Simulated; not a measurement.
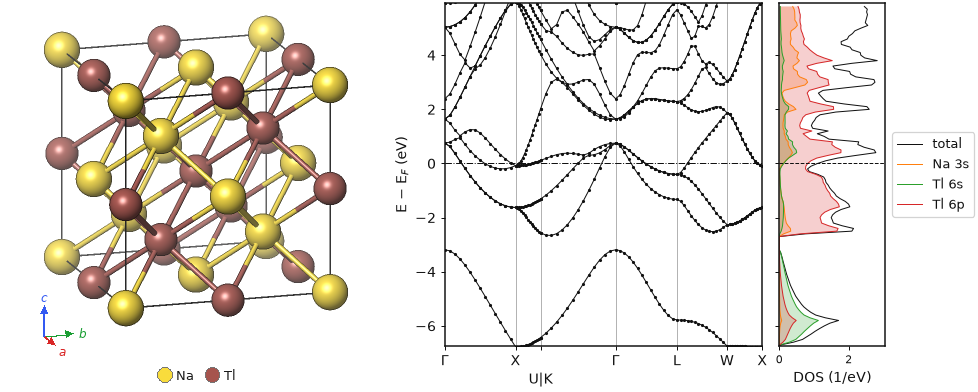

Band structure and density of states of NaTl, space group Fd-3m, 4 atoms in the cell, beside the structure. DFT r2SCAN, scalar-relativistic, plane waves, PAW, no spin polarisation, 10×10×10 k mesh, 500 eV cutoff, Gaussian smearing of 0.1 eV. Energies are counted from the Fermi level. The partial curves are projected on Löwdin-orthogonalised atomic shells.

A metal: bands cross the Fermi level along this path. Bands cross the Fermi level on every line of the path. The density of states at the Fermi level isn't well fixed here: it changes fast, and within 0.3 eV it runs from 0.81 to 2.2 per eV and cell. By projected weight, the states within 0.3 eV of the Fermi level are Tl 6p (80 %).

Spin-orbit coupling is left out, which matters for Tl.

Time and hardware: the r2SCAN single point behind this (4 atoms in its input) took 69 s of wall time on one thread of Arm Neoverse V2. The host was shared, and the program was a development build.
